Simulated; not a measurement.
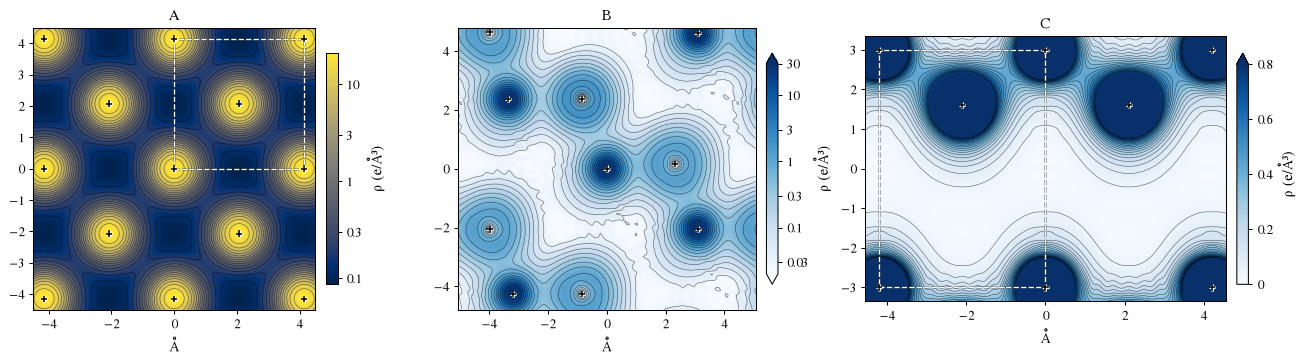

The valence pseudo-density of 3 systems, each on a plane through atoms (crosses mark nuclei in the plane).

These are results of DFT PBE, scalar-relativistic, plane waves, PAW, not measurements.

System 1: Zn16S15Cl (cell charge −1, with a compensating background) (cell with a defect), the (010) plane of the calculation cell. 

```
Zn Cl S
1.0
     5.44231    5.44231    5.44231
    -5.44231   -5.44231    5.44231
     5.44231   -5.44231   -5.44231
Zn Cl S
16 1 15
Direct
  0.25039 0.25008 0.48173
  0.49939 0.99797 0.49726
  0.25033 0.50206 0.25040
  0.50234 0.24999 0.25041
  0.74916 0.00089 0.24810
  0.74919 0.74886 0.50019
  0.99829 0.49920 0.49728
  0.25044 0.98267 0.74935
  0.25033 0.75117 0.00132
  0.51778 0.51746 0.01677
  0.75155 0.25005 0.00136
  0.99830 0.99801 0.99841
  0.00117 0.74889 0.24815
  0.50231 0.75113 0.74925
  0.75150 0.50209 0.74934
  0.98269 0.24992 0.74911
  0.25026 0.25007 0.74918
  0.50387 0.00123 0.74932
  0.25030 0.50351 0.50043
  0.50386 0.25003 0.50049
  0.74792 0.99645 0.49570
  0.75031 0.75002 0.74930
  0.00151 0.50351 0.74928
  0.25034 0.00121 0.00278
  0.25029 0.75004 0.24929
  0.49915 0.49882 0.25161
  0.75034 0.25004 0.24930
  0.99685 0.99658 0.24700
  0.99688 0.74781 0.49585
  0.49912 0.75229 0.99806
  0.75261 0.49884 0.99812
  0.00154 0.25003 0.00273
```

System 2: InGaAs2, the (100) plane of the conventional cell. Space group P-4m2; a structure from a database of computed crystals, not necessarily the ambient phase.

```
In Ga As
1.0
     4.20908    0.00000    0.00000
     0.00000    4.20908    0.00000
     0.00000    0.00000    5.99974
In Ga As
1 1 2
Direct
  0.00000 0.00000 0.50000
  0.50000 0.50000 0.00000
  0.50000 0.00000 0.76927
  0.00000 0.50000 0.23073
```

System 3: Ag, the (010) plane of the conventional cell. Space group Fm-3m; computed without spin polarisation.

```xyz
4
Lattice="4.1472 0.0000 0.0000 0.0000 4.1472 0.0000 0.0000 0.0000 4.1472" Properties=species:S:1:pos:R:3 pbc="T T T"
Ag    0.0000    0.0000    0.0000
Ag    2.0736    2.0736    0.0000
Ag    2.0736    0.0000    2.0736
Ag    0.0000    2.0736    2.0736
```

Match each panel to its system.

Answer. Panel A is system 3, Ag: the plane holds Ag. Ag–Ag (2.93 Å): ρ at the midpoint is about 0.2 e/Å³. Panel B is system 1, Zn16S15Cl: the plane holds Zn, Cl and S. Zn–S (2.34 Å): the density is about 0.49 e/Å³ at the midpoint. Panel C is system 2, InGaAs2: the plane holds Ga and As. Ga–As (2.52 Å): ρ at the midpoint is about 0.44 e/Å³.

Wall times: PBE cell relaxation (2 runs), 13 to 80 s each on one thread; PBE relaxation (32 atoms), 81 s on 4 threads. They ran on various Arm Neoverse and Intel Xeon processors. Launch command of the longest: `dft run input.yaml --threads 4 --pin off --max-ram 10240MiB --backend cpu --events-out ev --progress --plain --runs-dir out`. Each time covers all that its run computed. The hosts were shared, so the times are rough. The program was a development build.
